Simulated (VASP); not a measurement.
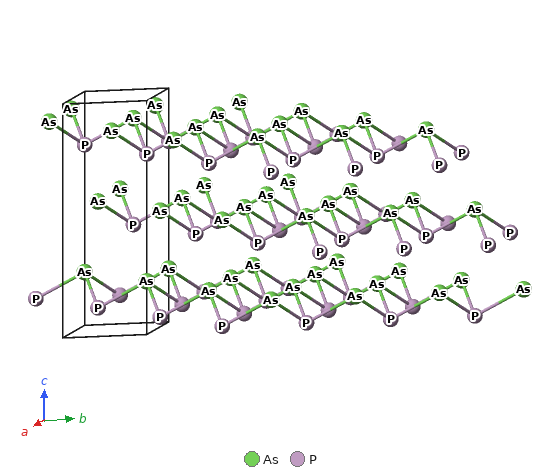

AsP (space group R3m, No. 160). Coordinates: a cell listed in the Materials Project, as set up for an electronic-structure calculation.

Bonds are taken as As–P below 2.7 Å; no other contact counts. The graph is simplified in the usual way: terminal and isolated atoms are pruned, two-connected atoms become edges.

**What kind of net remains, and which atoms are its nodes?**

A uninodal 3-connected, two-periodic (layers) net: As and P are 3-connected nodes.

**Does the net have a name?**

It is the hcb net, known from graphene.

**How do the layers lie?**

The layers lie parallel to (001).

**Give the point symbol of each node (shortest cycle at each angle).**

As and P: 6^3.

**How many nodes does the smallest cycle have?**

Six.

The simplified net, drawn on the atoms' positions. Nodes are coloured by element. One layer is drawn. Short stubs are edges that leave the cut-out.

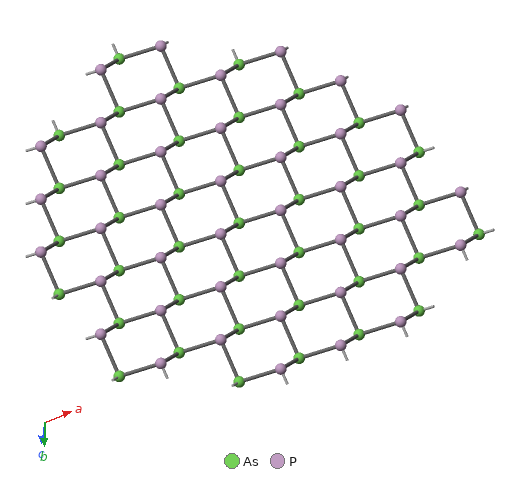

Time and hardware: the PBE single point behind this (2 atoms in its input) took 27 s of wall time on one MPI rank of Intel Xeon Platinum 8559C (Emerald Rapids). Launch command: `mpirun -np 1 vasp_std > vasp.out`. The host was shared with other jobs.
